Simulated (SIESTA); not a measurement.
## SiO₂: 7 runs along one coordinate

System: SiO₂ (12 atoms in the cell).
Method: Kohn-Sham DFT of a periodic cell, PBEsol, PseudoDojo 0.4 standard, converted to PSML, no spin polarisation (SIESTA 5.4.2).

The 7 runs differ only in the geometry, by an even scaling of the cell at fixed fractional positions. The structure derives from an entry of the Crystallography Open Database.

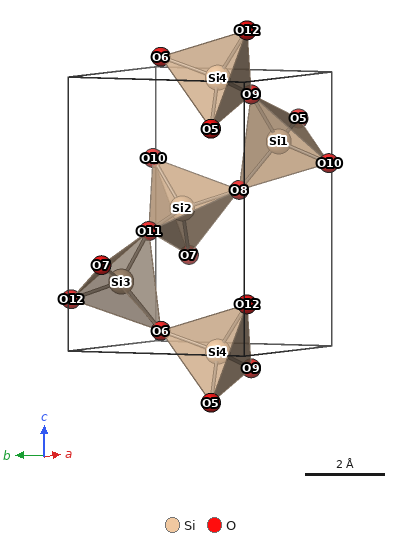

Figure 1. The structure of run 4 (polyhedral view of the cell of the calculation, seen at an oblique angle; polyhedra are completed across the faces of the cell; atoms are numbered from 1 in the order of the input). An atom can appear more than once, as a periodic image.

## Input of run 4
```
SystemName                      Cristobalite
SystemLabel                     SiO2
NumberOfSpecies                 2
NumberOfAtoms                   12
%block ChemicalSpeciesLabel
  1  14 Si
  2   8 O
%endblock ChemicalSpeciesLabel

LatticeConstant                 1.0 Ang
%block LatticeVectors
     4.9820000000     0.0000000000     0.0000000000
     0.0000000000     4.9820000000     0.0000000000
     0.0000000000     0.0000000000     6.9630000000
%endblock LatticeVectors
AtomicCoordinatesFormat         Fractional
%block AtomicCoordinatesAndAtomicSpecies
     0.7989700000     0.2010300000     0.7500000000  1  Si
     0.7010300000     0.7010300000     0.5000000000  1  Si
     0.2010300000     0.7989700000     0.2500000000  1  Si
     0.2989700000     0.2989700000     0.0000000000  1  Si
     0.1034700000     0.2398900000     0.8218700000  2  O
     0.2601100000     0.6034700000     0.0718700000  2  O
     0.8965300000     0.7601100000     0.3218700000  2  O
     0.7398900000     0.3965300000     0.5718700000  2  O
     0.6034700000     0.2601100000     0.9281300000  2  O
     0.7601100000     0.8965300000     0.6781300000  2  O
     0.3965300000     0.7398900000     0.4281300000  2  O
     0.2398900000     0.1034700000     0.1781300000  2  O
%endblock AtomicCoordinatesAndAtomicSpecies

%block kgrid.MonkhorstPack
    4   0   0  0.0
    0   4   0  0.0
    0   0   3  0.0
%endblock kgrid.MonkhorstPack
XC.Functional                   GGA
XC.Authors                      PBEsol
PAO.BasisSize                   DZP
PAO.EnergyShift                 0.003 Ry
Mesh.Cutoff                     800 Ry
OccupationFunction              FD
ElectronicTemperature           0.05 eV
MaxSCFIterations                120
SCF.MustConverge                false
SCF.Mixer.Method                Pulay
SCF.Mixer.Weight                0.25
SCF.Mixer.History               8
SCF.DM.Tolerance                5.0e-05
SCF.H.Tolerance                 1.0e-03 eV
WriteForces                     true
Charge.Mulliken                 end
```

Command:
```bash
siesta < SiO2.fdf > SiO2.out 2>&1
```

Run 6 differs from it as follows:
```diff
-     4.9820000000     0.0000000000     0.0000000000
-     0.0000000000     4.9820000000     0.0000000000
-     0.0000000000     0.0000000000     6.9630000000
+     5.0475601498     0.0000000000     0.0000000000
+     0.0000000000     5.0475601498     0.0000000000
+     0.0000000000     0.0000000000     7.0546289288
```

## Results, with one run withheld

| run | volume per atom (Å³) | free energy per atom, from the lowest run given (meV) | pressure (GPa) | gap on the mesh (eV) |
| --- | --- | --- | --- | --- |
| 1 | 13.538 | 71.43 | 18.33 | 6.38 |
| 2 | 13.826 | 42.64 | 13.77 | 6.28 |
| 3 | 14.114 | 21.65 | 9.67 | 6.16 |
| 4 | 14.402 | 7.66 | 5.97 | 6.04 |
| 5 | 14.690 | 0.00 | 2.62 | 5.91 |
| 6 | 14.978 | ? | ? | ? |
| 7 | 15.266 | 1.36 | −3.19 | 5.61 |

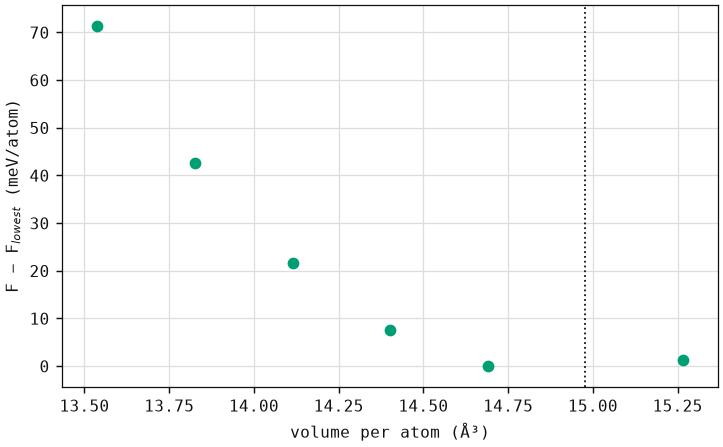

Figure 2. Free energy per atom of the runs given; the dotted line marks run 6.

Estimate the energy of run 6 from the others.

A cubic polynomial in V^(−2/3) (the Birch–Murnaghan form), fitted to the 6 runs given, misses them by at most 0.01 meV per atom. With x = V^(−2/3) − 0.16984 Å⁻², it reads F = 12.446 + 5824.3 x + 5.9019e+05 x² + 3.4552e+05 x³ (meV per atom). At run 6 it gives −1.91 meV per atom, and the run itself gives −1.93. The slope of the fit gives a pressure −dF/dV of −0.42 GPa there, and the run prints −0.42 GPa. The fit has its minimum at 14.936 Å³ per atom, where V d²F/dV² gives 152 GPa. Cell shape and fractional positions are held, so this is the stiffness under even scaling; the relaxed bulk modulus wasn't computed. The gap on the mesh goes, without turning, from 6.38 eV in run 1 to 5.61 eV in run 7; run 6 has 5.76 eV. These are gaps of this functional on this mesh, which can miss the band edges; they aren't the measured gap.

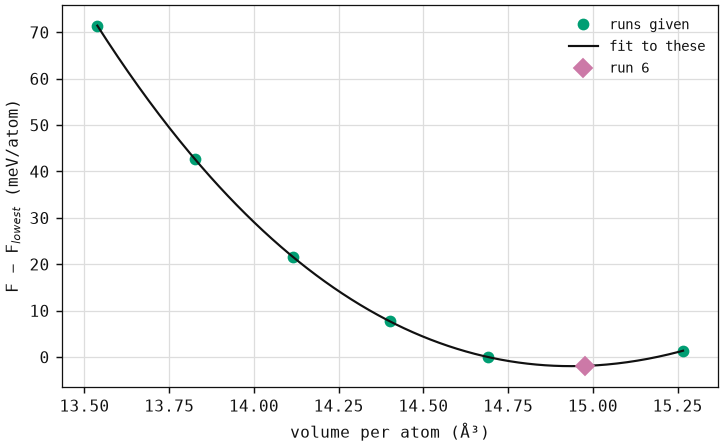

Figure 3. The fit and the withheld run.

## Some lines of the output (run 6)
```
[...]
outcell: Cell volume (Ang**3)        :    179.7369
stepf: Fermi-Dirac step function
siesta: Etot    =     -4047.735421
siesta: FreeEng =     -4047.735421
        iscf     Eharris(eV)        E_KS(eV)     FreeEng(eV)     dDmax    Ef(eV) dHmax(eV)
siesta: E_KS(eV) =            -4060.5438
siesta: E_KS - E_eggbox =     -4060.5438
siesta: Etot    =     -4060.543794
siesta: FreeEng =     -4060.543794
siesta:         Fermi =      -5.669063
siesta: Cell volume =        179.736873 Ang**3
    Orbital volume contribution        =           6.773980 eV
```

Notes: Points of doubt noted for this run: mulliken charges mean little with such far-reaching orbitals. With a small basis of atomic orbitals these values can differ much from converged plane-wave results.

Time and hardware: 7 timed runs behind this (PBEsol single point; inputs of 12 atoms) took 2.2 to 2.4 min of wall time each (median 2.3 min), on one thread of Arm Neoverse V1. Launch command of the longest: `siesta SiO2.fdf > SiO2.out 2>&1`. The hosts were shared, so the times are rough.
